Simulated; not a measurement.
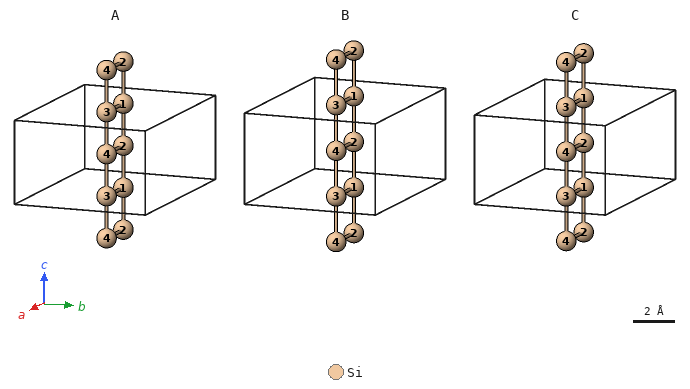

3 geometries from one relaxation of a wire of composition Si, in shuffled order. A ball-and-stick model of the cell of the calculation, with the vacuum cut short, seen slightly off an axis.

Case: ladder chain of atoms.

Theory: DFT PBE, scalar-relativistic, plane waves, PAW. (plane-wave cutoff 420 eV; k-point mesh 1 × 1 × 15; occupations gaussian; smearing width 0.05 eV; collinear spin; cell relaxed at fixed a, b, alpha, beta, gamma; force threshold 0.01 eV/Å; at most 45 steps)

> Put them in the order of the run, from the start to the converged end.

A, C, B. They are steps 0, 2, 8, at +0.659 eV per cell of the calculation, +49.4 meV per cell of the calculation relative to the last. After 6 accepted moves (8 points after the start) the energy has fallen by 0.659 eV per cell of the calculation. The largest force component goes from 0.82 to 0.0089 eV/Å. The line search rejected the trial step at point 5 of the run, counted from 0. At 1 point the geometry stayed and the basis and grid were re-selected for the new cell (energy shift of 3.1 meV per cell of the calculation at most each time). The largest moves relative to the structure's centre, 0.052 Å, are those of Si1, Si2, Si3 and Si4. Along the periodic axis the drawn cell goes c 4.263 → 4.626 Å (+8.5 %). Among the contacts that change: Si1–Si2 2.132 → 2.313 Å, Si1–Si3 2.238 → 2.342 Å. The program noted that the starting moments weren't kept. The run may lie on a higher electronic state than the lowest, so the end point isn't shown to be the ground-state structure. The run took 4.2 min on 2 threads of Intel(R) Xeon(R) Processor @ 2.50GHz (Skylake/Cascade Lake), on a shared host, peak memory 0.68 GiB.

Limits of the set-up: the k-point mesh may be coarse for a cell with partly filled bands.
